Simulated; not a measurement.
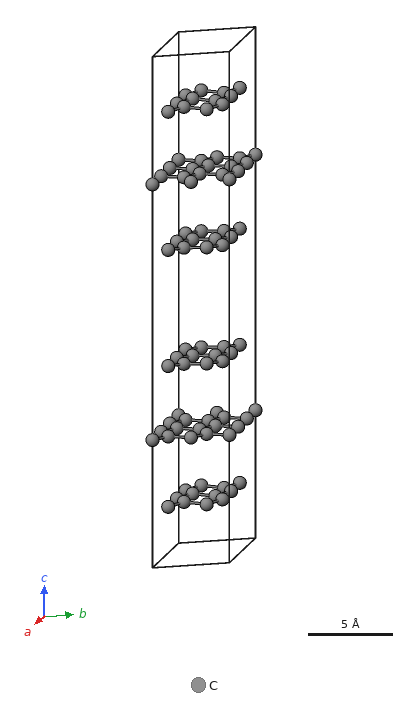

Fig. 1: The structure as given in the input (ball-and-stick view of the 3 × 2 repeat of the cell, with the vacuum cut short, seen slightly off an axis). An atom can appear more than once, as a periodic image. Near neighbours in the periodic cell (some may lie outside the picture): C has 3 C at 1.39 Å.

# C: single-point calculation

The run: single-point calculation of C (P6₃/mmc, 12 atoms in the cell). Method and program: DFT PBE, scalar-relativistic, plane waves, PAW, PAW set soft_1, no spin polarisation.

The structure derives from a Materials Project entry.

## What the program printed
```
Engine: dft, aarch64-unknown-linux-gnu
Pseudopotentials: kind: paw
Pseudopotential: C, paw, valence charge 4, recommended cutoff 420 eV (normal), [file]
Functional definition: PBE
  parameter kappa = 0.804
  parameter beta = 0.06672455060314922
  exchange = pbe_x(kappa = kappa, mu = beta*pi^2/3)
  correlation = pbe_c(beta = beta)
Crystal: 12 atoms, lattice volume = 156.528 Å³
Basis set: ecut = 520 eV, 4297 PW (Γ), exchange–correlation on 36×36×480 points (8 copies of the dense FFT grid, shifted against one another)
Bands: 36, of which v1, the nominal top of the filled ones, is band 24 counted from 1 (23 counted from 0)
Symmetry: 24 space group operations
Space group: P63/mmc (ITA 194), of the structure as read, at distance tolerance 5.4e-5 Å
k-points: 74 of 648
Non-local potential: C, projectors of the file, l = 0: 2, l = 1: 2, l = 2: 1
PAW form: soft (Blöchl's): semilocal exchange-correlation on the pseudo side does not see the compensation charge
PAW one-centre angular grid: C, 110 points (default); XC on 64 Gauss nodes
Initial density: superposition of atomic densities (neutral atoms: chi_scale 0, normalization atom)
Initial wavefunctions: pseudopotential atomic-orbital guess
Functional: x = pbe(κ = 0.804, μ = 0.2195149727645171), c = pbe(β = 0.06672455060314922)
SCF iter   1: F=—  HF=-3019.081224 eV  |F-HF|=—  |Δ(HF+E_count)|=         —  Δρ=1.15e-1  dr2=1.90e1  ethr=3.10e-3  ⟨swp⟩=10.6  Hψ=16308  notcnv=0  defer=9
preconditioner: auto → LDOS  [metal: Δε(μ)=0.015 eV  Ē_g=16.993 eV  σ=0.150 eV  W_gap=0.05  n_scr=22 (ndim 8)  ℏωp=20.6 eV  f_vac=0.261  D(μ)=0.54/eV (n_scr^D=6)  β→1.0]
SCF iter   2: F=—  HF=-3012.072245 eV  |F-HF|=—  |Δ(HF+E_count)|=    7.01e0  Δρ=4.26e-2  dr2=3.16e0  ethr=3.10e-3  ⟨swp⟩=5.3  Hψ=8443  notcnv=0  defer=414
SCF iter   3: F=—  HF=-3010.613070 eV  |F-HF|=—  |Δ(HF+E_count)|=    1.46e0  Δρ=2.47e-3  dr2=1.09e-2  ethr=3.10e-3  ⟨swp⟩=3.6  Hψ=5965  notcnv=0  defer=428
SCF iter   4: F=—  HF=-3010.606968 eV  |F-HF|=—  |Δ(HF+E_count)|=   6.10e-3  Δρ=6.62e-4  dr2=2.09e-3  ethr=2.27e-5  ⟨swp⟩=2.2  Hψ=4658  notcnv=0  defer=424
SCF iter   5: F=—  HF=-3010.606470 eV  |F-HF|=—  |Δ(HF+E_count)|=   4.98e-4  Δρ=2.30e-4  dr2=1.82e-4  ethr=4.35e-6  ⟨swp⟩=2.5  Hψ=4014  notcnv=0  defer=423
SCF iter   6: F=—  HF=-3010.606438 eV  |F-HF|=—  |Δ(HF+E_count)|=   3.28e-5  Δρ=7.04e-5  dr2=8.44e-6  ethr=3.79e-7  ⟨swp⟩=2.0  Hψ=3212  notcnv=0  defer=423
SCF iter   7: F=—  HF=-3010.606532 eV  |F-HF|=—  |Δ(HF+E_count)|=   9.39e-5  Δρ=1.50e-5  dr2=1.55e-7  ethr=1.76e-8  ⟨swp⟩=2.0  Hψ=3901  notcnv=0  defer=423
SCF iter   8: F=-3010.606532 eV  HF=-3010.606532 eV  |F-HF|=4.44e-9  |Δ(HF+E_count)|=   7.33e-8  Δρ=3.79e-6  dr2=1.01e-8  ethr=2.08e-10  ⟨swp⟩=34.4  Hψ=29158  notcnv=0
the search or the solves at the SCF's close seem to have found levels that the self-consistency loop had missed (the run counts 1). By its estimate they hold under 1e-12 electrons; where the run keeps them, the occupations were computed again with them
SCF 1 converged in 8 iterations: F = -3010.606532 eV  dr2 = 1.01e-8
  greatest PAW one-centre occupation: 0.688 electrons in one spin orbital (limit 2), on the C atom at site 9 (counted from 0), in its partial waves of l = 0
```

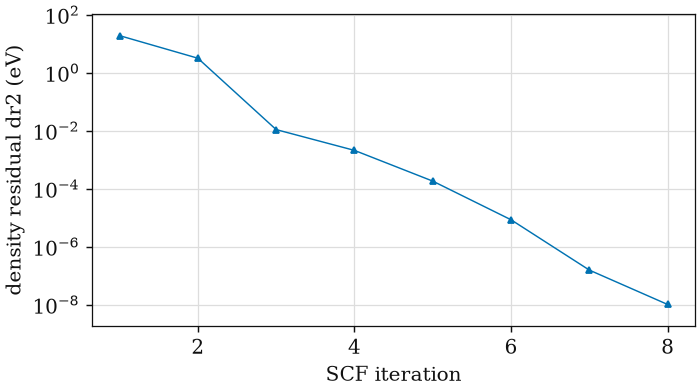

Fig. 2: Convergence of the self-consistent field: density residual dr2 against the SCF iteration. The residual falls at every step.

```
WARN: The output density's exchange-correlation potential varies sharply where the density is thin. Do not read a vacuum level from v_tot or v_xc, or from such a field of the output density. On a cell that repeats whose density bears no net charge and no dipole along the vacuum's axis use v_es (v_loc + v_h of the components); under efield.dipole_correction with no amplitude use v_es + v_field, which holds any external_charges[].barrier, or the levels of the report's work_function block, which leave it out; under a non-zero efield.amplitude the vacuum is tilted and has no level; on a cell that repeats and bears such a dipole with no correction it is tilted too, and efield.dipole_correction with no amplitude gives each side of its ramp a level where efield: is served; in a cell that repeats whose density bears a net charge (total_charge, or a fill off its count) it is curved and has none; of a slab under crystal.periodic whose density bears no net charge use v_es, which has a level on each side, short of where the two are joined; of another it falls or rises all the way out and has none; of a slab beside external_charges read slab_vacuum_level instead, which it has where they leave it neutral. The grid or the basis barely resolves most such structure, and the values can differ between equally converged runs; as a rule a tighter scf.convergence.dr2_threshold does not remove it. Where the density itself ripples (under the LDA too) a higher basis.ecutwfc lessens it. The files hold the spikes' plane waves up to the density's cutoff. Files: v_tot_of_output_density and the like, and their columns of v_z.tsv (output.write_potential); v_xc_of_output_density and the like, and their columns of v_comp_z.tsv (output.write_potential_components). Measured: with its Gaussian average of σ = 0.25 Å subtracted twice, the exchange-correlation potential is over 0.1 eV at 5148 of the grid points where the equally averaged density (valence and model cores) is under 1e-3 e/Å³, and 1.09 eV at the most among them, at an averaged density of 6.6e-5 e/Å³. The input density's (outcome.potential() and, of a run that writes arrays, v_tot and v_xc) is over 0.1 eV, so measured, at 5150 points of its own thin density, 1.13 eV at the most. See output.write_potential in the manual, Limitations
SCF converged after 8 iterations
Free energy (F): -3010.606532 eV
Harris-Foulkes:  -3010.606532 eV  (|F-HF|=4.44e-9)
Internal energy: -3010.600796 eV  (E = F + TS)
E sigma→0 (E₀):  -3010.603664 eV
Entropy (-TS):   -0.005736 eV (-0.478 meV/atom)
Fermi energy:    3.451009 eV
--- Per-component energies (eV) ---
  E_band       = -285.212012
  E_kinetic    = 1086.078445
  E_local      = -5318.709299  (includes V_loc(G=0)·N_el)
  E_nonlocal   = 286.346050
  E_hartree    = 2229.882542
  E_xc         = -569.437011
  E_vxc        = -701.544640  (∫ρ·V_xc dr)
  E_paw        = -1203.812681  (= ΣΔE_a)
  E_vpaw       = -97.146967  (= ΣTr[D̂ρ^β])
  E_aug_tail   = -0.000000  (compensation charges beyond the density's cutoff)
  E_ewald      = 479.051159
  E_smearing   = -0.005736  (= −TS)
  E_closure    = -0.000000  (closes the sum)
  Σ components = -3010.606532   (vs F -3010.606532, Δ=0.00e0)
--- Forces (eV/Å), atoms counted from 1 ---
  atom   1  C      0.00000000     0.00000000    -1.38046090
  atom   2  C     -0.00000000    -0.00000000     1.37917011
  atom   3  C     -0.00000000    -0.00000000    -1.37917011
  atom   4  C     -0.00000000     0.00000000     1.38046090
  atom   5  C      0.00000000    -0.00000000     0.00000000
  atom   6  C     -0.00000000     0.00000000    -1.37917011
  atom   7  C     -0.00000000     0.00000000     0.00000000
  atom   8  C     -0.00000000    -0.00000000     0.00000000
  atom   9  C      0.00000000    -0.00000000     1.38046090
  atom  10  C      0.00000000    -0.00000000     0.00000000
  atom  11  C     -0.00000000    -0.00000000    -1.38046090
  atom  12  C     -0.00000000     0.00000000     1.37917011
  max |Σ_I F_I| component: 3.33e-16 eV/Å
--- Stress (GPa, compression-positive) ---
       21.338045       0.000000       0.000000
        0.000000      21.338045      -0.000000
        0.000000      -0.000000      -0.451152
  P = ⅓ Tr σ = 14.0750 GPa (140.750 kbar)
--- Band table (eV; the first three rows and the last of 74) ---
  k-point 0: bands = ["-16.6589", "-16.6589", "-16.6274", "-16.6274", "-16.6225", "-16.6225", "-4.8165", "-4.8156", "-4.6412", "-4.6391", "-4.4838", "-4.4825", "0.4481", "0.4481", "0.4481", "0.4481", "0.5228", "0.5228", "0.5228", "0.5228", "0.5228", "0.5228", "0.5228", "0.5228", "6.1055", "6.3184", "6.5851", "7.3058", "7.4883", "8.6088", "8.8840", "9.7210", "12.2699", "12.2699", "12.2699", "12.2699"]
  k-point 1: bands = ["-16.6589", "-16.6589", "-16.6274", "-16.6274", "-16.6225", "-16.6225", "-4.8161", "-4.8161", "-4.6401", "-4.6401", "-4.4832", "-4.4832", "0.4481", "0.4481", "0.4481", "0.4481", "0.5228", "0.5228", "0.5228", "0.5228", "0.5228", "0.5228", "0.5228", "0.5228", "6.1795", "6.1795", "6.8721", "6.8721", "8.0347", "8.0347", "9.4133", "9.4133", "12.2699", "12.2699", "12.2699", "12.2699"]
  k-point 2: bands = ["-16.5829", "-16.5829", "-16.5513", "-16.5513", "-16.5466", "-16.5465", "-4.7236", "-4.7227", "-4.5491", "-4.5470", "-4.3922", "-4.3909", "0.1419", "0.1419", "0.2151", "0.2151", "0.2151", "0.2151", "0.2791", "0.2791", "0.3535", "0.3535", "0.3535", "0.3535", "6.2072", "6.4211", "6.6835", "7.4060", "7.5848", "8.7045", "8.9811", "9.8179", "12.2595", "12.3074", "12.3119", "12.3186"]
  k-point 73: bands = ["-9.3625", "-9.3625", "-9.3613", "-9.3613", "-9.3267", "-9.3267", "-9.3266", "-9.3266", "-9.3266", "-9.3266", "-9.3256", "-9.3256", "-7.6519", "-7.6519", "-7.5888", "-7.5888", "-7.5887", "-7.5887", "3.3717", "3.3717", "3.4482", "3.4482", "3.4489", "3.4489", "3.4491", "3.4491", "3.4550", "3.4550", "3.5342", "3.5342", "14.0077", "14.0077", "14.1245", "14.1245", "14.1393", "14.1393"]
```

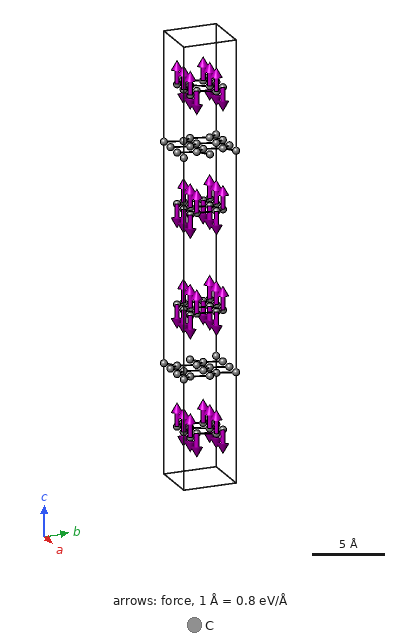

Fig. 3: Forces on the atoms as pink arrows (ball-and-stick view of the 3 × 2 repeat of the cell, with the vacuum cut short, seen slightly off an axis). The largest act on C1, C2, C3, C4, C6, C9 and 2 more (1.38 eV/Å). Atoms are counted from 1 in the order of the input and aren't labelled in the picture. The geometry is not a stationary point of this energy.

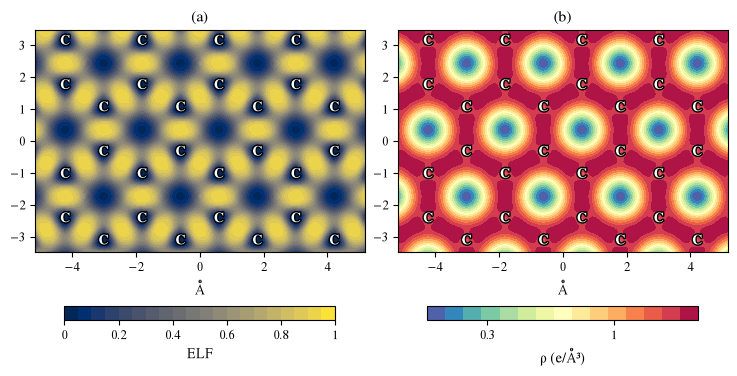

Fig. 4: (a) ELF; (b) valence pseudo-density on the (001) plane of the conventional cell. The section cuts through C sites. C–C (1.39 Å): ρ is about 2.2 e/Å³ halfway, a local maximum along the line; the ELF peaks at about 0.95 between the atoms, which marks a covalent bond. Away from the nuclei the density in this plane falls to 0.17 e/Å³ at its lowest. In a PAW calculation such maps are meaningful between the atoms, not at the nuclei.

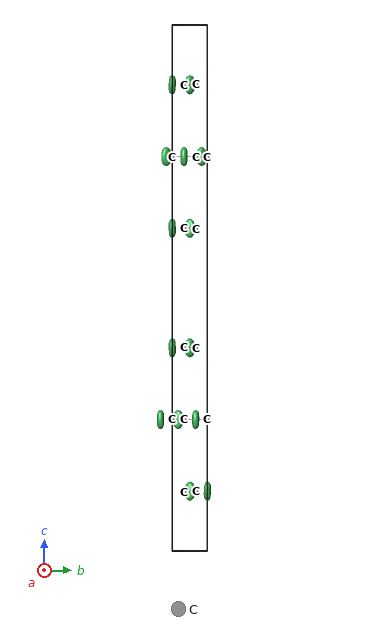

Fig. 5: Isosurface of the electron localisation function at 0.85 (green), seen along the a axis. Core shells and regions of very low density are left out. Sticks mark near contacts. The outline is the cell set on symmetry axes. Values along some short contacts: C–C (1.39 Å): the ELF peaks at about 0.95 between the atoms, which marks a covalent bond.

The run was set up as follows.

## The input
```yaml
crystal:
  lattice:
    - [2.4074891903, 0.0, 0.0]
    - [-1.2037445952, 2.0849467981, 0.0]
    - [0.0, 0.0, 31.1840639849]
  atoms:
    - { symbol: C, position: [0.6666666667, 0.3333333333, 0.9805841193] }
    - { symbol: C, position: [0.6666666667, 0.3333333333, 0.4779094116] }
    - { symbol: C, position: [0.6666666667, 0.3333333333, 0.7534239184] }
    - { symbol: C, position: [0.6666666667, 0.3333333333, 0.2507492107] }
    - { symbol: C, position: [0.0, 0.0, 0.615666665] }
    - { symbol: C, position: [0.3333333333, 0.6666666667, 0.2534239184] }
    - { symbol: C, position: [0.0, 0.0, 0.115666665] }
    - { symbol: C, position: [0.6666666667, 0.3333333333, 0.615666665] }
    - { symbol: C, position: [0.3333333333, 0.6666666667, 0.7507492107] }
    - { symbol: C, position: [0.3333333333, 0.6666666667, 0.115666665] }
    - { symbol: C, position: [0.3333333333, 0.6666666667, 0.4805841193] }
    - { symbol: C, position: [0.3333333333, 0.6666666667, 0.9779094116] }
basis:
  ecutwfc: 520.0
kpoints:
  mp_grid: { grid: [18, 18, 2] }
hamiltonian:
  xc: pbe
  pseudopotentials: { kind: paw, paw: { folder: soft_1 } }
scf:
  occupations: { method: gaussian, width: 0.15 }
output:
  forces: true
  stress: true
  eigenvalues: true
  write_density: true
  write_potential: true
  elf: true
  volumetric_format: npy
```

Launch command:
```bash
dft run input.yaml --threads 4 --pin off --max-ram 8192MiB --backend cpu --events-out ev --progress --plain --runs-dir out
```

## Summary

```json
{"quantity": "outcome", "value": "converged"}
{"quantity": "space group (tolerance 0.01 Å)", "value": "P6₃/mmc (194)"}
{"quantity": "electrons treated", "value": "48"}
{"quantity": "free energy", "value": "−3010.6065 eV"}
{"quantity": "Fermi energy", "value": "3.451 eV"}
{"quantity": "gap on the k-point mesh", "value": "none (metallic)"}
{"quantity": "pressure", "value": "14.07 GPa"}
{"quantity": "largest force (length of the vector)", "value": "1.380 eV/Å"}
{"quantity": "hardware", "value": "4 threads of Arm Neoverse V2, 24 GiB of memory available, shared host"}
{"quantity": "wall time", "value": "10 s (CPU time 41 s)"}
{"quantity": "peak memory", "value": "0.83 GiB"}
```

## Remarks

Warnings of the run: the exchange-correlation potential is rough where the density is thin.
